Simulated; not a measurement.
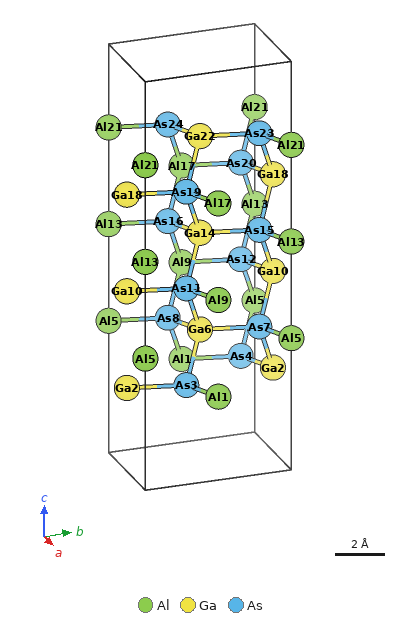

The structure (ball-and-stick view of the cell of the calculation, with the vacuum cut short, seen slightly off an axis; atoms are numbered from 1 in the order of the input). An atom can appear more than once, as a periodic image.

Single-point calculation, with input and output: AlGaAs2 (part 1 of 2)

System: AlGaAs2 (slab, 24 atoms in the cell).
Method: DFT PBE, scalar-relativistic, plane waves, PAW, no spin polarisation.

The structure derives from a Materials Project entry. It belongs to a series of runs on one base structure; here: (1 1 0) slab cut from the bulk. Figures and captions count atoms from 1; the log counts them from 0 in places.

## Output
```
Engine: dft, aarch64-unknown-linux-gnu
Pseudopotentials: kind: paw
Pseudopotential: Al, paw, valence charge 3, recommended cutoff 420 eV (normal), Al.paw
Pseudopotential: Ga, paw, valence charge 13, recommended cutoff 420 eV (normal), Ga.paw
Pseudopotential: As, paw, valence charge 15, recommended cutoff 420 eV (normal), As.paw
Functional definition: PBE
  parameter kappa = 0.804
  parameter beta = 0.06672455060314922
  exchange = pbe_x(kappa = kappa, mu = beta*pi^2/3)
  correlation = pbe_c(beta = beta)
Crystal: 24 atoms, lattice volume = 1170.350 Å³
Basis set: ecut = 420 eV, 22899 PW (Γ), exchange–correlation on 96×96×360 points (8 copies of the dense FFT grid, shifted against one another)
Bands: 166, of which v1, the nominal top of the filled ones, is band 138 counted from 1 (137 counted from 0)
Symmetry: 1 space group operations
k-points: 10 of 16 (time reversal used)
Non-local potential: Al, projectors of the file, l = 0: 2, l = 1: 2, l = 2: 1
Non-local potential: Ga, projectors of the file, l = 0: 2, l = 1: 2, l = 2: 3, l = 3: 1
Non-local potential: As, projectors of the file, l = 0: 2, l = 1: 2, l = 2: 3, l = 3: 1
PAW form: soft (Blöchl's): semilocal exchange-correlation on the pseudo side does not see the compensation charge
PAW one-centre angular grid: Al, 110 points (default); XC on 64 Gauss nodes
PAW one-centre angular grid: Ga, 590 points (default); XC on 64 Gauss nodes
PAW one-centre angular grid: As, 590 points (default); XC on 64 Gauss nodes
Initial density: superposition of atomic densities (neutral atoms: chi_scale 0, normalization atom), corrected by the library's trained network
Initial wavefunctions: pseudopotential atomic-orbital guess
Functional: x = pbe(κ = 0.804, μ = 0.2195149727645171), c = pbe(β = 0.06672455060314922)
SCF iter   1: F=—  HF=-84200.296162 eV  |F-HF|=—  |Δ(HF+E_count)|=         —  Δρ=1.97e-3  dr2=1.12e-1  ethr=1.77e-3  p=-0.000 e·Å  D=-3.80e-14 V/Å  ΔV_dip=0.00 eV  dr2_dipole=7.27e-13  V_vac-E_F(+/−)=4.61/4.61 eV  ⟨swp⟩=6.1  Hψ=6231  notcnv=0  defer=117
efield: sawtooth ramp at fractional position 0.9800 (placed from the atoms, in the widest stretch of the axis that holds none; the zero of the levels goes with the place), width 0.0400; the density the first Hamiltonian is built on has a dipole p = -0.000 e·Å; the dipole correction subtracts the counter field D = -3.80e-14 V/Å, which shifts the + side's vacuum level by +0.00 eV against the − side's; the planar-averaged density in the ramp window peaks in size at 4.8e-6 e/Å³
preconditioner: auto → Resta (q_TF=auto, 2.144 Å⁻¹)  ε∞=2.3  [insulator: Δε(μ)=0.513 eV  Ē_g=11.821 eV  σ=0.050 eV  W_gap=1.00  n_scr=200 (ndim 8)  ℏωp=13.6 eV  f_vac=0.479  D(μ)=0.00/eV (n_scr^D=0)  ε∞_Penn≈2.3  vacuum switching on, ρ_ref=1.0e-2 e/Å³]
SCF iter   2: F=—  HF=-84200.274528 eV  |F-HF|=—  |Δ(HF+E_count)|=   2.16e-2  Δρ=9.01e-4  dr2=1.95e-2  ethr=4.07e-5  p=-0.000 e·Å  D=-6.85e-10 V/Å  ΔV_dip=0.00 eV  dr2_dipole=7.00e-10  V_vac-E_F(+/−)=4.59/4.59 eV  ⟨swp⟩=2.0  Hψ=2670  notcnv=0  defer=218
SCF iter   3: F=—  HF=-84200.275519 eV  |F-HF|=—  |Δ(HF+E_count)|=   9.91e-4  Δρ=4.89e-4  dr2=1.16e-2  ethr=7.05e-6  p=0.000 e·Å  D=3.68e-6 V/Å  ΔV_dip=-0.00 eV  dr2_dipole=1.42e-8  V_vac-E_F(+/−)=4.56/4.56 eV  ⟨swp⟩=2.0  Hψ=2400  notcnv=0  defer=218
SCF iter   4: F=—  HF=-84200.275773 eV  |F-HF|=—  |Δ(HF+E_count)|=   2.53e-4  Δρ=2.32e-4  dr2=3.73e-3  ethr=4.20e-6  p=-0.000 e·Å  D=-1.03e-5 V/Å  ΔV_dip=0.00 eV  dr2_dipole=1.42e-7  V_vac-E_F(+/−)=4.58/4.58 eV  ⟨swp⟩=2.0  Hψ=1715  notcnv=0  defer=218
SCF iter   5: F=—  HF=-84200.275670 eV  |F-HF|=—  |Δ(HF+E_count)|=   1.02e-4  Δρ=9.13e-5  dr2=1.25e-4  ethr=1.35e-6  p=0.000 e·Å  D=2.79e-5 V/Å  ΔV_dip=-0.00 eV  dr2_dipole=1.04e-6  V_vac-E_F(+/−)=4.56/4.56 eV  ⟨swp⟩=2.0  Hψ=1673  notcnv=0  defer=218
SCF iter   6: F=—  HF=-84200.275750 eV  |F-HF|=—  |Δ(HF+E_count)|=   7.95e-5  Δρ=3.33e-5  dr2=4.24e-5  ethr=4.51e-8  p=-0.001 e·Å  D=-1.32e-4 V/Å  ΔV_dip=0.00 eV  dr2_dipole=2.33e-5  V_vac-E_F(+/−)=4.56/4.56 eV  ⟨swp⟩=2.0  Hψ=2179  notcnv=0  defer=218
SCF iter   7: F=—  HF=-84200.276173 eV  |F-HF|=—  |Δ(HF+E_count)|=   4.23e-4  Δρ=2.78e-5  dr2=2.00e-4  ethr=1.54e-8  p=0.002 e·Å  D=3.47e-4 V/Å  ΔV_dip=-0.01 eV  dr2_dipole=1.60e-4  V_vac-E_F(+/−)=4.55/4.56 eV  ⟨swp⟩=2.0  Hψ=1842  notcnv=0  defer=233
SCF iter   8: F=—  HF=-84200.276160 eV  |F-HF|=—  |Δ(HF+E_count)|=   1.31e-5  Δρ=9.72e-6  dr2=1.22e-6  ethr=1.54e-8  p=-0.000 e·Å  D=-8.12e-6 V/Å  ΔV_dip=0.00 eV  dr2_dipole=8.01e-8  V_vac-E_F(+/−)=4.56/4.56 eV  ⟨swp⟩=2.0  Hψ=1713  notcnv=0  defer=237
SCF iter   9: F=—  HF=-84200.276162 eV  |F-HF|=—  |Δ(HF+E_count)|=   1.69e-6  Δρ=3.09e-6  dr2=1.03e-7  ethr=4.44e-10  p=-0.000 e·Å  D=-1.49e-7 V/Å  ΔV_dip=0.00 eV  dr2_dipole=2.22e-10  V_vac-E_F(+/−)=4.56/4.56 eV  ⟨swp⟩=2.0  Hψ=2222  notcnv=0  defer=239
SCF iter  10: F=-84200.276162 eV  HF=-84200.276162 eV  |F-HF|=4.53e-9  |Δ(HF+E_count)|=   2.09e-7  Δρ=6.95e-7  dr2=8.33e-9  ethr=3.62e-11  p=-0.000 e·Å  D=-2.89e-7 V/Å  ΔV_dip=0.00 eV  dr2_dipole=1.79e-11  V_vac-E_F(+/−)=4.56/4.56 eV  ⟨swp⟩=19.2  Hψ=12987  notcnv=0
SCF 1 converged in 10 iterations: F = -84200.276162 eV  dr2 = 8.33e-9
  greatest PAW one-centre occupation: 0.999 electrons in one spin orbital (limit 2), on the As atom at site 2 (counted from 0), in its partial waves of l = 2
```

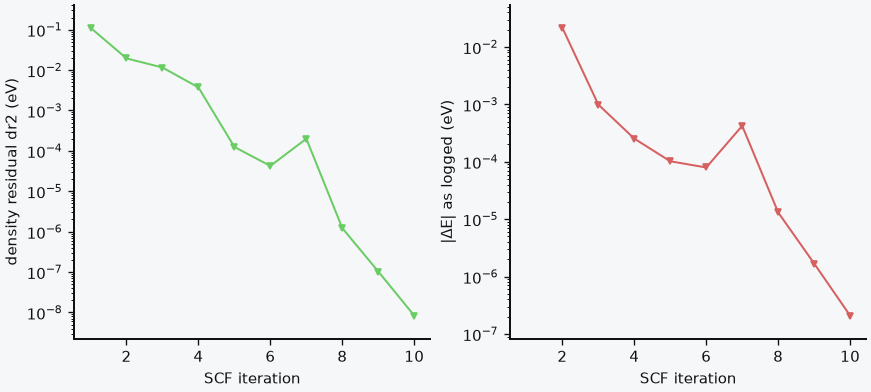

Convergence of the self-consistent field: density residual dr2 and size of the energy change against the SCF iteration. The residual comes down, with one marked jump up, by a factor of about 5, at step 7.

```
WARN: The output density's exchange-correlation potential varies sharply where the density is thin. Do not read a vacuum level from v_tot or v_xc, or from such a field of the output density. On a cell that repeats whose density bears no net charge and no dipole along the vacuum's axis use v_es (v_loc + v_h of the components); under efield.dipole_correction with no amplitude use v_es + v_field, which holds any external_charges[].barrier, or the levels of the report's work_function block, which leave it out; under a non-zero efield.amplitude the vacuum is tilted and has no level; on a cell that repeats and bears such a dipole with no correction it is tilted too, and efield.dipole_correction with no amplitude gives each side of its ramp a level where efield: is served; in a cell that repeats whose density bears a net charge (total_charge, or a fill off its count) it is curved and has none; of a slab under crystal.periodic whose density bears no net charge use v_es, which has a level on each side, short of where the two are joined; of another it falls or rises all the way out and has none; of a slab beside external_charges read slab_vacuum_level instead, which it has where they leave it neutral. The grid or the basis barely resolves most such structure, and the values can differ between equally converged runs; as a rule a tighter scf.convergence.dr2_threshold does not remove it. Where the density itself ripples (under the LDA too) a higher basis.ecutwfc lessens it. The files hold the spikes' plane waves up to the density's cutoff. Files: v_tot_of_output_density and the like, and their columns of v_z.tsv (output.write_potential); v_xc_of_output_density and the like, and their columns of v_comp_z.tsv (output.write_potential_components). Measured: with its Gaussian average of σ = 0.25 Å subtracted twice, the exchange-correlation potential is over 0.1 eV at 10 of the grid points where the equally averaged density (valence and model cores) is under 1e-3 e/Å³, and 0.125 eV at the most among them, at an averaged density of 1.8e-8 e/Å³. See output.write_potential in the manual, Limitations
SCF converged after 10 iterations
Free energy (F): -84200.276162 eV
Harris-Foulkes:  -84200.276162 eV  (|F-HF|=4.53e-9)
Internal energy: -84200.276162 eV  (E = F + TS)
E sigma→0 (E₀):  -84200.276162 eV
Fermi energy:    1.037581 eV
Dipole field:    D = 0.000002 V/Å  (p = 0.000013 e·Å, saw-weighted, corrected)
Work function:   Φ+ = 4.5585 eV   Φ− = 4.5586 eV
Levels:          The Fermi level and band energies are counted from a zero that moves with the ramp; work functions are not
--- Per-component energies (eV) ---
  E_band       = -5255.766427
  E_kinetic    = 2050.573175
  E_local      = -207108.065584  (includes V_loc(G=0)·N_el)
  E_nonlocal   = -5437.682185
  E_hartree    = 103200.040081
  E_xc         = -1591.451578
  E_vxc        = -1455.962919  (∫ρ·V_xc dr)
  E_paw        = -36758.987027  (= ΣΔE_a)
  E_vpaw       = 295.298913  (= ΣTr[D̂ρ^β])
  E_aug_tail   = -0.000630  (compensation charges beyond the density's cutoff)
  E_efield     = 0.000000  (sawtooth field / dipole correction)
  E_vefield    = 0.000000  (∫n·V_field dr)
  E_ewald      = 61445.297586
  E_smearing   = -0.000000  (= −TS)
  E_closure    = -0.000000  (closes the sum)
  Σ components = -84200.276162   (vs F -84200.276162, Δ=0.00e0)
--- Forces (eV/Å), atoms counted from 1 ---
  atom   1  Al    -0.85675517     0.62438438     1.36317675
  atom   2  Ga    -0.84279673     0.56960176     1.24582690
  atom   3  As     0.25088181    -0.09480010    -1.22199811
  atom   4  As     0.20235439    -0.22211399    -1.19864792
  atom   5  Al     0.27369967    -0.20421963     0.11649642
  atom   6  Ga     0.19605707    -0.13665807     0.19622444
  atom   7  As     0.48225376    -0.33944836    -0.48324548
  atom   8  As     0.44889116    -0.30871430    -0.52803582
  atom   9  Al    -0.12070078     0.10729437     0.13211256
  atom  10  Ga    -0.17109319     0.09973117     0.14645523
  atom  11  As     0.07612305    -0.06390161     0.13624697
  atom  12  As     0.06107385    -0.03114380     0.14912956
  atom  13  Al    -0.12069996     0.10729344    -0.13211332
  atom  14  Ga    -0.17109178     0.09973035    -0.14645497
  atom  15  As     0.07612280    -0.06390166    -0.13624535
  atom  16  As     0.06107355    -0.03114318    -0.14912649
  atom  17  Al     0.27370174    -0.20422122    -0.11649559
  atom  18  Ga     0.19605932    -0.13665973    -0.19622209
  atom  19  As     0.48225398    -0.33944789     0.48324358
  atom  20  As     0.44889102    -0.30871463     0.52803572
  atom  21  Al    -0.85675580     0.62438510    -1.36317672
  atom  22  Ga    -0.84279849     0.56960248    -1.24582669
  atom  23  As     0.25087921    -0.09479766     1.22199323
  atom  24  As     0.20235208    -0.22211286     1.19864446
  max |Σ_I F_I| component: 2.44e-5 eV/Å
--- Stress (GPa, compression-positive) ---
       -0.622415      -0.024130      -0.000000
       -0.024127      -0.645753       0.000000
       -0.000000       0.000000       0.163985
  P = ⅓ Tr σ = -0.3681 GPa (-3.681 kbar)
--- Band table (eV; the first three rows and the last of 10) ---
  k-point 0: bands = ["-34.1384", "-34.1384", "-34.1343", "-34.1343", "-34.1118", "-34.1118", "-34.0968", "-34.0968", "-34.0948", "-34.0948", "-34.0500", "-34.0495", "-34.0475", "-34.0473", "-34.0259", "-34.0259", "-34.0219", "-34.0219", "-34.0184", "-34.0183", "-34.0181", "-34.0181", "-34.0165", "-34.0165", "-33.9991", "-33.9991", "-33.9972", "-33.9972", "-33.9898", "-33.9898", "-33.8960", "-33.8957", "-33.8897", "-33.8896", "-33.8799", "-33.8798", "-33.8677", "-33.8675", "-33.8651", "-33.8648",
      "-33.6170", "-33.6170", "-33.6138", "-33.6138", "-33.5404", "-33.5404", "-33.5143", "-33.5143", "-33.5049", "-33.5049", "-33.5040", "-33.5040", "-33.4973", "-33.4973", "-33.4249", "-33.4249", "-33.4058", "-33.4058", "-33.3859", "-33.3859", "-13.9436", "-13.9436", "-13.9282", "-13.9281", "-13.9015", "-13.9015", "-13.8265", "-13.8235", "-13.8162", "-13.8037", "-13.7922", "-13.7922", "-13.7880", "-13.7879", "-13.7750", "-13.7644", "-13.7269", "-13.7258", "-13.7254", "-13.7201",
      "-13.7139", "-13.7136", "-13.7047", "-13.7019", "-13.6962", "-13.6953", "-13.6475", "-13.6473", "-13.6333", "-13.6332", "-11.1049", "-10.6290", "-9.9488", "-9.6902", "-9.6803", "-9.3963", "-9.3807", "-9.3169", "-9.0318", "-8.9915", "-8.6982", "-8.6959", "-5.4408", "-5.2362", "-5.0375", "-5.0318", "-4.7455", "-4.7263", "-4.6517", "-4.3361", "-3.9981", "-3.1728", "-2.3794", "-2.3534", "-2.2488", "-2.2441", "-1.9693", "-1.9435", "-1.6942", "-1.5873",
      "-1.3714", "-1.2907", "-1.2838", "-1.0778", "-0.9810", "-0.9788", "-0.9427", "-0.3816", "-0.3522", "-0.3362", "-0.2992", "0.2570", "0.3546", "0.4654", "0.5436", "0.6391", "0.6737", "0.7735", "1.2870", "1.5067", "1.5616", "2.0521", "2.5964", "3.0572", "3.2209", "3.2824", "3.5732", "3.6966", "3.7656", "4.0669", "4.0972", "4.5810", "4.6539", "4.8689", "4.9163", "5.0141", "5.1410", "5.1458", "5.1721", "5.1836",
      "5.3771", "5.4089", "5.4445", "5.4465", "5.5764", "5.5795"]
```

The PBE single point behind this (24 atoms in its input) needed 2.8 min (wall time) on 2 threads of Arm Neoverse V2, with a peak memory of 2.9 GiB. Launch command: `dft run input.yaml --threads 2 --pin off --max-ram 5120MiB --backend cpu --events-out ev --progress --plain --runs-dir out`. The host was shared, and the program was a development build.
